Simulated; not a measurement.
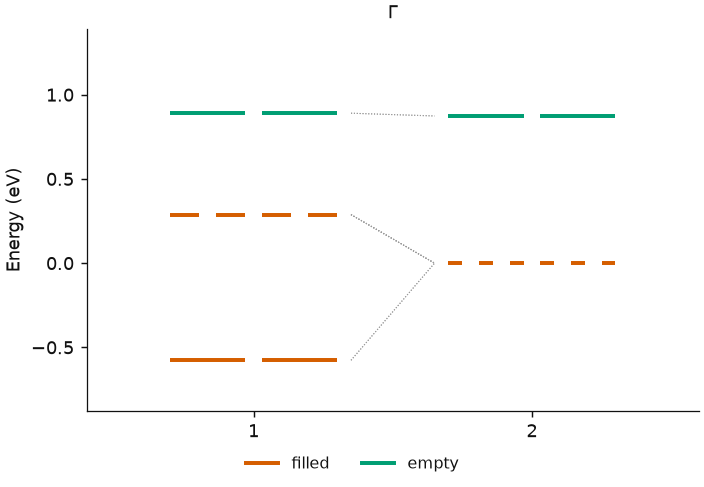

Levels at Γ, each bar one state with spin counted. Zero is the valence top without spin-orbit coupling, and the two sets are aligned on the mean of the six top valence states at Γ.

System: zincblende CdTe, space group F-43m (No. 216), 2 atoms in the primitive cell; cubic a = 6.410 Å. Run without spin-orbit coupling: PBE, built-in PAW set, 9×9×9 k mesh, 420 eV cutoff, Fermi-Dirac smearing of 0.08 eV. Run with it: PBE, built-in PAW set, 9×9×9 k mesh, 420 eV cutoff, Fermi-Dirac smearing of 0.08 eV. Neither carries moments.

Which column includes spin-orbit coupling?

Column 1: it splits levels that are degenerate in column 2.

How does spin-orbit coupling split the valence top at Γ?

The threefold valence top at Γ (six states with spin) splits into a fourfold level on top and a twofold one 0.86 eV below it, the split-off level.

What happens to the direct gaps?

The vertical gap goes from 0.87 to 0.60 eV at Γ. A third of the splitting is 0.29 eV, which accounts for the change at Γ: the fourfold level rises by about that much.

LDA, GGA and most meta-GGA functionals understate gaps.

Cost: of two timed runs behind this (inputs of 2 atoms), the shorter needed 15 s of wall time and the longer 24 s, on one thread of AMD EPYC 9R45 (Zen 5) or Arm Neoverse V2. Launch command: `dft run input.yaml --threads 1 --pin off --max-ram 2048MiB --backend cpu --events-out ev --progress --plain --runs-dir out`. The hosts were shared, and the program was a development build.
